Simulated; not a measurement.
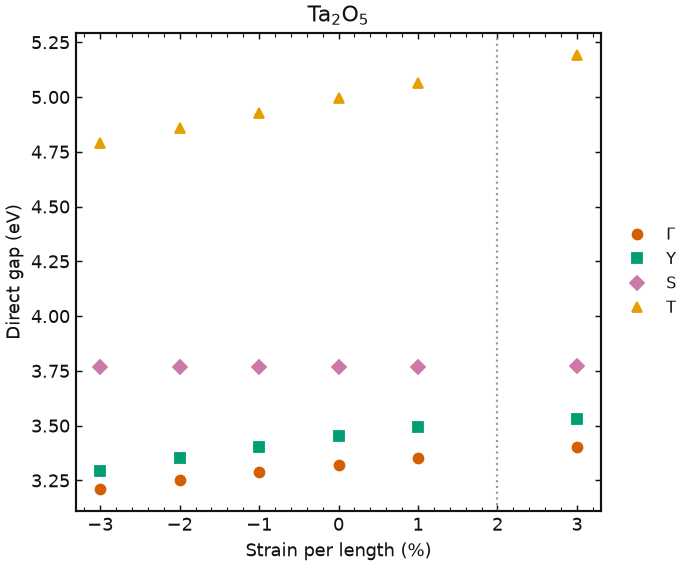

Direct gap at each named k point. The names follow the standardised cell of this lattice; in reduced coordinates of the cell that was run, Y is (0, 0, 0.5), S is (0.5, 0, 0) and T is (0, −0.5, 0.5). One run is left out (dotted line).

System: Ta2O5, space group Cmmm (No. 65), 7 atoms in the primitive cell, relaxed with r2SCAN; unstrained, a = 3.84 Å, b = 3.86 Å, c = 6.79 Å, α = 90.00°, β = 106.41°, γ = 90.00°. The cell is strained along z with the other two lengths held, and the atoms are relaxed again with r2SCAN. Points keep the names and reduced coordinates of the unstrained primitive cell. r2SCAN, built-in PAW set, no spin polarisation, no spin-orbit coupling, 8×6×8 k mesh, 500 eV cutoff.

```csv
strain,Γ (eV),Y (eV),S (eV),T (eV)
−3 %,3.21,3.29,3.77,4.79
−2 %,3.25,3.35,3.77,4.86
−1 %,3.29,3.40,3.77,4.93
0 %,3.32,3.45,3.77,5.00
+1 %,3.35,3.49,3.77,5.06
+3 %,3.40,3.53,3.77,5.19
```

### Estimate the values at +2 %.

Fits through the other points give 3.38 eV at Γ (a straight line), 3.51 eV at Y (a parabola), 3.77 eV at S (a straight line) and 5.13 eV at T (a straight line). The run itself gives 3.38, 3.51, 3.77 and 5.13 eV, within 0.01 eV of the estimates.

### How fast do these gaps move with strain?

Straight lines through the points have slopes of +32 at Γ, +40 at Y, 0 at S and +67 at T (meV for each 1 % of strain).

The smallest gap over all k points computed is 2.64, 2.66, 2.67, 2.69, 2.70, 2.70 and 2.71 eV in turn; it lies up to 0.69 eV under the lowest value plotted. Spin-orbit coupling is left out, which matters for Ta. The PAW data sets were made with another functional. LDA, GGA and most meta-GGA functionals understate gaps. The cell comes from a database of computed structures, and whether it is the stable form of this composition wasn't checked.

Cost: 7 timed runs behind this (r2SCAN single point; inputs of 7 atoms) needed 21 to 26 s of wall time each (median 24 s), on 2 threads of AMD EPYC 7R13 (Zen 3). Launch command of the longest: `dft run input.yaml --threads 2 --pin off --max-ram 18432MiB --backend cpu --events-out ev --progress --plain --runs-dir out`. The hosts were shared, so the times are rough. The program was a development build.
